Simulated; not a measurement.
# Two runs on C

System: C (Cmmm, 2 atoms in the cell).
Method of run 1: DFT PBEsol+D3(BJ), scalar-relativistic, plane waves, PAW, PAW set soft_1, no spin polarisation.

The structure derives from a Materials Project entry. Text and figures count atoms from 1; the logs count them from 0 in places.

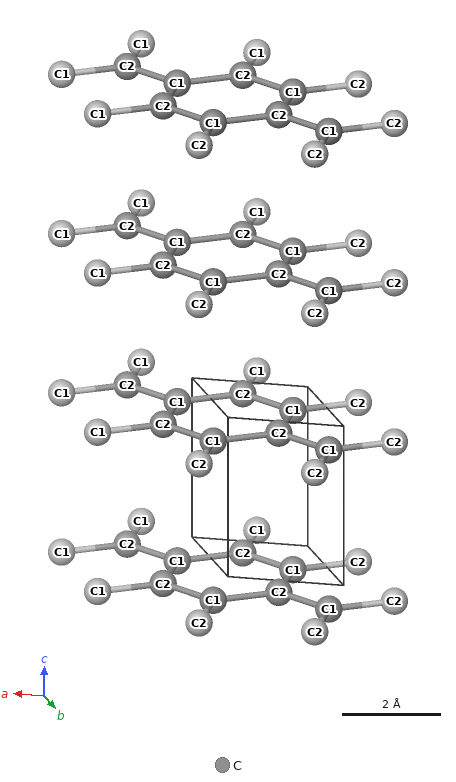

The structure as given in the input (ball-and-stick view of the cell of the calculation, repeated 2 × 2 × 3, seen at an oblique angle; neighbours outside the cell are drawn fainter; atoms are numbered from 1 in the order of the input). Near neighbours in the crystal (not all of them lie inside the picture): C has 3 C at 1.37 to 1.43 Å.

## Input file, run 1
```yaml
crystal:
  lattice:
    - [2.4372596835, 0.0, 0.0]
    - [-1.2186298418, 2.1107288015, 0.0]
    - [0.0, 0.0, 3.5001875387]
  atoms:
    - { symbol: C, position: [0.3380317105, 0.676063421, 0.0] }
    - { symbol: C, position: [0.6619682895, 0.323936579, 0.0] }
basis:
  ecutwfc: 520.0
kpoints:
  mp_grid: { grid: [21, 21, 12] }
hamiltonian:
  xc: pbesol
  pseudopotentials: { kind: paw, paw: { folder: soft_1 } }
  dispersion: d3bj
scf:
  occupations: { method: gaussian, width: 0.15 }
output:
  forces: true
  stress: true
  eigenvalues: true
```

Launched with:
```bash
dft run input.yaml --threads 1 --pin off --max-ram 2048MiB --backend cpu --events-out ev --progress --plain --runs-dir out
```

Hardware: 1 thread of Arm Neoverse N1, 98 GiB of memory available, shared host.

## Output, shortened to warnings, some set-up lines, iterations and results (run 1)
```
Warning: [file] the record states the generating functional pbe (its physics header spells it `PBE`), which answers neither for hamiltonian.xc's functional nor for the pbesol family's — results may be inconsistent (PPs are generated against a specific XC)
Basis set: ecut = 520 eV, 487 PW (Γ), exchange–correlation on 40×40×54 points (8 copies of the dense FFT grid, shifted against one another)
Symmetry: 8 space group operations
k-points: 847 of 5292
Initial density: superposition of atomic densities (chi_scale 0.1, normalization cell)
[...]
SCF iter   1: F=—  HF=-494.712601 eV  |F-HF|=—  |Δ(HF+E_count)|=         —  Δρ=1.31e-1  dr2=2.70e0  ethr=3.10e-3  ⟨swp⟩=4.1  Hψ=44540  notcnv=0
SCF iter   2: F=—  HF=-494.095468 eV  |F-HF|=—  |Δ(HF+E_count)|=   6.17e-1  Δρ=8.03e-2  dr2=1.26e0  ethr=3.10e-3  ⟨swp⟩=2.2  Hψ=17228  notcnv=0
SCF iter   3: F=—  HF=-493.519363 eV  |F-HF|=—  |Δ(HF+E_count)|=   5.76e-1  Δρ=9.53e-3  dr2=9.05e-3  ethr=3.10e-3  ⟨swp⟩=2.8  Hψ=16496  notcnv=0
SCF iter   4: F=—  HF=-493.524776 eV  |F-HF|=—  |Δ(HF+E_count)|=   5.41e-3  Δρ=8.90e-4  dr2=2.61e-4  ethr=1.13e-4  ⟨swp⟩=2.2  Hψ=14384  notcnv=0
SCF iter   5: F=—  HF=-493.524845 eV  |F-HF|=—  |Δ(HF+E_count)|=   6.88e-5  Δρ=7.20e-5  dr2=6.64e-7  ethr=3.27e-6  ⟨swp⟩=2.7  Hψ=10236  notcnv=0
SCF iter   6: F=—  HF=-493.524846 eV  |F-HF|=—  |Δ(HF+E_count)|=   7.23e-7  Δρ=1.22e-5  dr2=1.93e-8  ethr=1.25e-9  ⟨swp⟩=7.4  Hψ=40624  notcnv=0
SCF iter   7: F=-493.524846 eV  HF=-493.524846 eV  |F-HF|=4.43e-11  |Δ(HF+E_count)|=  6.16e-10  Δρ=1.40e-6  dr2=2.43e-10  ethr=2.41e-10  ⟨swp⟩=2.4  Hψ=23285  notcnv=0
SCF 1 converged in 7 iterations: F = -493.524846 eV  dr2 = 2.43e-10
SCF converged after 7 iterations
Free energy (F): -493.524846 eV
Harris-Foulkes:  -493.524846 eV  (|F-HF|=4.43e-11)
Internal energy: -493.524397 eV  (E = F + TS)
E sigma→0 (E₀):  -493.524621 eV
Entropy (-TS):   -0.000449 eV (-0.225 meV/atom)
Fermi energy:    6.724233 eV
--- Per-component energies (eV) ---
  E_band       = -20.155619
  E_kinetic    = 178.617471
  E_local      = -320.928095  (includes V_loc(G=0)·N_el)
  E_nonlocal   = 47.510064
  E_hartree    = 103.257544
  E_xc         = -93.566846
  E_vxc        = -115.693579  (∫ρ·V_xc dr)
  E_paw        = -192.645574  (= ΣΔE_a)
  E_vpaw       = -16.176673  (= ΣTr[D̂ρ^β])
  E_aug_tail   = -0.000001  (compensation charges beyond the density's cutoff)
  E_ewald      = -215.600179
  E_disp       = -0.210982  (pairwise vdW)
  E_core_change = 0.042201  (= ΣΔE_core)
  E_smearing   = -0.000449  (= −TS)
  E_closure    = -0.000000  (closes the sum)
  Σ components = -493.524846   (vs F -493.524846, Δ=0.00e0)
--- Forces (eV/Å), atoms counted from 1 ---
  atom   1  C      0.00000000    -2.45242289     0.00000000
  atom   2  C     -0.00000000     2.45242289     0.00000000
  max |Σ_I F_I| component: 0.00e0 eV/Å
--- Stress (GPa, compression-positive) ---
        6.613960      -0.000000       0.000000
       -0.000000      17.665046       0.000000
        0.000000       0.000000       0.170452
  P = ⅓ Tr σ = 8.1498 GPa (81.498 kbar)
```

The input of run 2 differs as follows (lines with − go, lines with + come):
```diff
-    - { symbol: C, position: [0.3380317105, 0.676063421, 0.0] }
-    - { symbol: C, position: [0.6619682895, 0.323936579, 0.0] }
-basis:
-  ecutwfc: 520.0
+    - { symbol: C, position: [0.3380317105, 0.676063421, 0.0], spin: 1.0 }
+    - { symbol: C, position: [0.6619682895, 0.323936579, 0.0], spin: 1.0 }
+  initial_density: { chi_scale: 0.0 }
+magnetization:
+  spin_polarized: true
```

What does this change do to the results?

With the same functional and potentials, run 2 lies 1.6 meV per atom higher (other lines of the input change too). With spin allowed, the absolute moment of the cell comes to 0.00 μB. The SCF takes 13 iterations against 7. The plane waves at Γ go from 487 to 341. On the same kind of shared host run 2 took about 2.4 times as long.

## Output, shortened to warnings, some set-up lines, iterations and results (run 2)
```
Warning: [file] the record states the generating functional pbe (its physics header spells it `PBE`), which answers neither for hamiltonian.xc's functional nor for the pbesol family's — results may be inconsistent (PPs are generated against a specific XC)
WARN: the starting moments were not kept: the SCF closed with an absolute magnetisation of 1.9e-7 μB, where they sum to 2 μB in size (2 sites). That is at most 0.1 of that sum. Measured as dr2_m measures the in/out step, that magnetisation stands 1.4e-14 eV from none, at or under the dr2_threshold of 1.0e-7 eV: it is no larger than a step whose dr2_m would equal this threshold. The system may …
Basis set: ecut = 420 eV, 341 PW (Γ), exchange–correlation on 36×36×48 points (8 copies of the dense FFT grid, shifted against one another)
Symmetry: 8 space group operations
k-points: 847 of 5292
Initial density: superposition of atomic densities (chi_scale 0, normalization cell)
[...]
SCF iter   1: F=—  HF=-493.875575 eV  |F-HF|=—  |Δ(HF+E_count)|=         —  Δρ=1.24e-1 (↑7.32e-2 ↓1.24e-1)  dr2=2.70e0  dr2_m=1.00e0  M=0.044 μB ∫|m|=0.066 μB  β_m=0.30  …
SCF iter   2: F=—  HF=-493.844420 eV  |F-HF|=—  |Δ(HF+E_count)|=   3.12e-2  Δρ=8.99e-2 (↑5.17e-2 ↓8.99e-2)  dr2=1.62e0  dr2_m=4.95e-1  M=0.025 μB ∫|m|=0.042 μB  β_m=0.30  …
SCF iter   3: F=—  HF=-493.309028 eV  |F-HF|=—  |Δ(HF+E_count)|=   5.35e-1  Δρ=3.99e-2 (↑3.99e-2 ↓3.86e-2)  dr2=4.60e-2  dr2_m=2.38e-1  M=0.018 μB ∫|m|=0.031 μB  β_m=0.30  …
SCF iter   4: F=—  HF=-493.421437 eV  |F-HF|=—  |Δ(HF+E_count)|=   1.12e-1  Δρ=2.76e-2 (↑2.67e-2 ↓2.76e-2)  dr2=1.13e-2  dr2_m=1.19e-1  M=0.012 μB ∫|m|=0.022 μB  β_m=0.30  …
SCF iter   5: F=—  HF=-493.475179 eV  |F-HF|=—  |Δ(HF+E_count)|=   5.37e-2  Δρ=1.90e-2 (↑1.89e-2 ↓1.90e-2)  dr2=2.43e-4  dr2_m=5.93e-2  M=0.008 μB ∫|m|=0.016 μB  β_m=0.30  …
SCF iter   6: F=—  HF=-493.498555 eV  |F-HF|=—  |Δ(HF+E_count)|=   2.34e-2  Δρ=1.35e-2 (↑1.35e-2 ↓1.33e-2)  dr2=4.51e-5  dr2_m=2.97e-2  M=0.006 μB ∫|m|=0.011 μB  β_m=0.30  …
SCF iter   7: F=—  HF=-493.510140 eV  |F-HF|=—  |Δ(HF+E_count)|=   1.16e-2  Δρ=9.51e-3 (↑9.50e-3 ↓9.51e-3)  dr2=8.91e-7  dr2_m=1.49e-2  M=0.004 μB ∫|m|=0.009 μB  β_m=0.30  …
SCF iter   8: F=—  HF=-493.515926 eV  |F-HF|=—  |Δ(HF+E_count)|=   5.79e-3  Δρ=6.74e-3 (↑6.73e-3 ↓6.74e-3)  dr2=4.90e-7  dr2_m=7.50e-3  M=0.003 μB ∫|m|=0.006 μB  β_m=0.65  …
SCF iter   9: F=—  HF=-493.521735 eV  |F-HF|=—  |Δ(HF+E_count)|=   5.81e-3  Δρ=1.09e-4 (↑1.09e-4 ↓1.09e-4)  dr2=1.84e-8  dr2_m=1.95e-6  M=0.000 μB ∫|m|=0.001 μB  β_m=0.82  …
SCF iter  10: F=—  HF=-493.521735 eV  |F-HF|=—  |Δ(HF+E_count)|=   3.84e-7  Δρ=3.30e-5 (↑3.29e-5 ↓3.30e-5)  dr2=4.52e-10  dr2_m=1.79e-7  M=0.000 μB ∫|m|=0.000 μB  β_m=0.91  …
SCF iter  11: F=—  HF=-493.521735 eV  |F-HF|=—  |Δ(HF+E_count)|=   3.65e-7  Δρ=1.35e-6 (↑1.35e-6 ↓1.20e-6)  dr2=5.44e-10  dr2_m=1.10e-10  M=-0.000 μB ∫|m|=0.000 μB  β_m=0.85  …
SCF iter  12: F=—  HF=-493.521735 eV  |F-HF|=—  |Δ(HF+E_count)|=  1.08e-10  Δρ=3.15e-7 (↑2.95e-7 ↓3.15e-7)  dr2=2.42e-12  dr2_m=1.46e-11  M=-0.000 μB ∫|m|=0.000 μB  β_m=0.93  …
SCF iter  13: F=-493.521735 eV  HF=-493.521735 eV  |F-HF|=2.27e-13  |Δ(HF+E_count)|=  2.19e-11  Δρ=3.21e-8 (↑3.21e-8 ↓3.04e-8)  dr2=4.09e-14  dr2_m=1.34e-13  M=-0.000 μB …
SCF 1 converged in 13 iterations: F = -493.521735 eV  dr2 = 4.09e-14
WARN: the starting moments were not kept: the SCF closed with an absolute magnetisation of 1.9e-7 μB, where they sum to 2 μB in size (2 sites). That is at most 0.1 of that sum. Measured as dr2_m measures the in/out step, that magnetisation stands 1.4e-14 eV from none, at or under the dr2_threshold …
SCF converged after 13 iterations
Magnetization: -0.0000 μB (4.0000 up, 4.0000 down)
Absolute magnetization: 0.0000 μB (∫|ρ↑−ρ↓|, with the PAW one-centre terms)
Spin contamination: 0.0000 ħ² per cell (⟨S²⟩ above its minimum at these occupations)
Per-site moments (μB) at R_I (Å): [(2.9060041307059674e-8, 0.564087370402611), (2.9060041272446192e-8, 0.564087370402611)]
Free energy (F): -493.521735 eV
Harris-Foulkes:  -493.521735 eV  (|F-HF|=2.27e-13)
Internal energy: -493.521286 eV  (E = F + TS)
E sigma→0 (E₀):  -493.521511 eV
Entropy (-TS):   -0.000449 eV (-0.225 meV/atom)
Fermi energy:    6.724257 eV
--- Per-component energies (eV) ---
  E_band       = -20.157119
  E_kinetic    = 178.664328
  E_local      = -320.921403  (includes V_loc(G=0)·N_el)
  E_nonlocal   = 47.458256
  E_hartree    = 103.255707
  E_xc         = -93.579473
  E_vxc        = -115.710175  (∫ρ·V_xc dr)
  E_paw        = -192.629771  (= ΣΔE_a)
  E_vpaw       = -16.159571  (= ΣTr[D̂ρ^β])
[...]
```

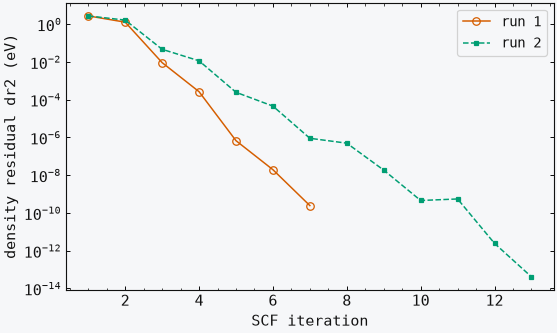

Convergence of the two runs: density residual dr2 against the SCF iteration. Run 1 takes 7 iterations in all, and run 2 takes 13.

## The two runs side by side

```tsv
quantity	run 1	run 2
outcome	converged	converged
free energy per atom (eV)	−246.7624	−246.7609
gap on the mesh (eV)	0.00	0.00
pressure (GPa)	8.15	8.15
largest force (eV/Å)	2.452	2.454
SCF iterations	7	13
irreducible k-points	847	847
plane waves at Γ	487	341
net moment of the cell (μB)	–	0.00
absolute moment of the cell (μB)	–	0.00
wall time (shared host)	19 s	45 s
```

For run 1: Warnings: the PAW datasets were made with another functional. For run 2: Warnings: the PAW datasets were made with another functional; starting moments were lost or changed.
